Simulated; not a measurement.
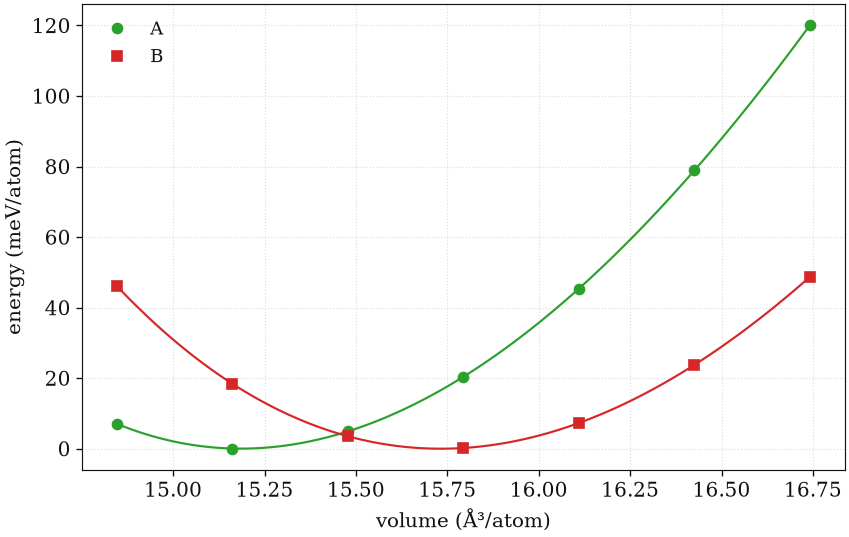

The figure compares two calculations of the energy against volume, each curve from its own zero. The first is for TaRu, space group P4/mmm (No. 123).

The cell holds 2 atoms.

Method: all-electron LAPW DFT, no spin polarisation; energies at scaled volumes of the given cell, shape and fractions fixed, counted from the fit's minimum, third-order Birch-Murnaghan fit. Level: r2SCAN.

- k mesh: 9×9×8
- occupations: Fermi–Dirac
- smearing width: 0.05 eV
- potentials: all electron LAPW, scalar relativistic
- program settings: basis error eV/atom 0.001

In the second, the level changes from r2SCAN to LDA.

> Which of A and B is the second calculation, and what did the change do?

A. The equilibrium volume falls from 15.73 to 15.19 Å³/atom (−3.4 %) and the bulk modulus rises from 268 to 287 GPa (+7.1 %).

For both, limits of the calculation: the atomic fractions, and in a volume scan the shape, are frozen while scaling, which makes layered, chain and framework solids too stiff.

V0 and the bulk modulus come from third-order Birch–Murnaghan fits.

Wall-clock times with 2 atoms in the input: LDA equation of state, 4.1 min; r2SCAN equation of state, 4.4 min. They ran on one thread of AMD EPYC 7R43 (Zen 3). The times give a sense of scale, and aren't a controlled comparison. The hosts were shared, so the times are rough. The program was a development build.
